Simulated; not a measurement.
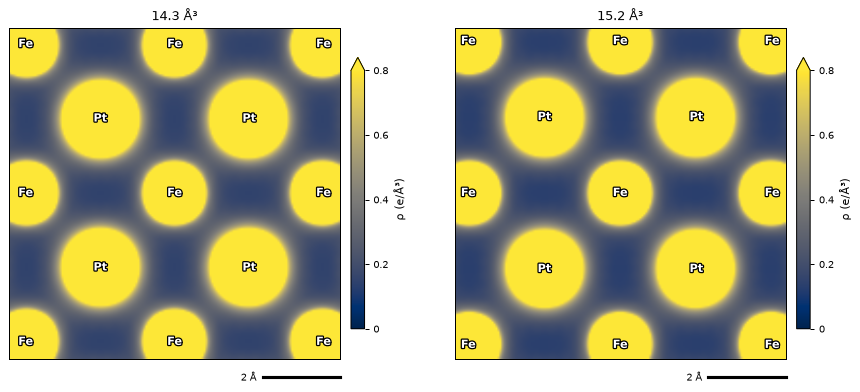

FePt3. The valence electron density of cells scaled evenly to different volumes (given per atom above each panel), on the (001) plane of each (indices in the axes of the cell below), at one length scale and on one colour scale.

Spin-polarised.

The calculation used DFT r2SCAN, scalar-relativistic, plane waves, PAW.

The density is the valence pseudo-density of a PAW calculation; it isn't the true density close to the nuclei.

The largest cell:

```yaml
crystal:
  lattice:
    - [3.92767, 0.00000, 0.00000]
    - [0.00000, 3.92767, 0.00000]
    - [0.00000, 0.00000, 3.92767]
  atoms:
    - { symbol: Fe, position: [0.00000, 0.00000, 0.00000] }
    - { symbol: Pt, position: [0.00000, 0.50000, 0.50000] }
    - { symbol: Pt, position: [0.50000, 0.00000, 0.50000] }
    - { symbol: Pt, position: [0.50000, 0.50000, 0.00000] }
```

| volume (Å³/atom) | Fe–Pt contact in the plane (Å) | ρ at its midpoint (e/Å³) | pressure (GPa) | largest moment (μB) | 
| --- | --- | --- | --- | --- |
| 14.27 | 2.722 | 0.325 | 8.1 | 3.53 | 
| 14.71 | 2.750 | ? | ? | ? | 
| 15.15 | 2.777 | 0.294 | −6.7 | 3.60 | 

Estimate the missing row, and compare with the calculation.

Over the known rows ln ρ falls by 1.82 per Å of Fe–Pt distance (the line through the two), which gives 0.309 e/Å³ at 2.750 Å; the calculation gives 0.309 e/Å³. For the pressure, a straight line in volume between the neighbouring rows gives 0.7 GPa; the calculation gives 0.0, lower because pressure rises ever faster on compression. For the largest moment, a straight line in volume between the neighbouring rows gives 3.56 μB; the calculation gives 3.57.

Time and hardware: 3 timed runs behind this (inputs of 4 atoms) took 58 s to 2 min of wall time each, on one thread of Intel Xeon 6975P-C (Granite Rapids). Launch command: `dft run input.yaml --threads 1 --pin off --max-ram 2560MiB --backend cpu --events-out ev --progress --plain --runs-dir out`. The hosts were shared, so the times are rough. The program was a development build.
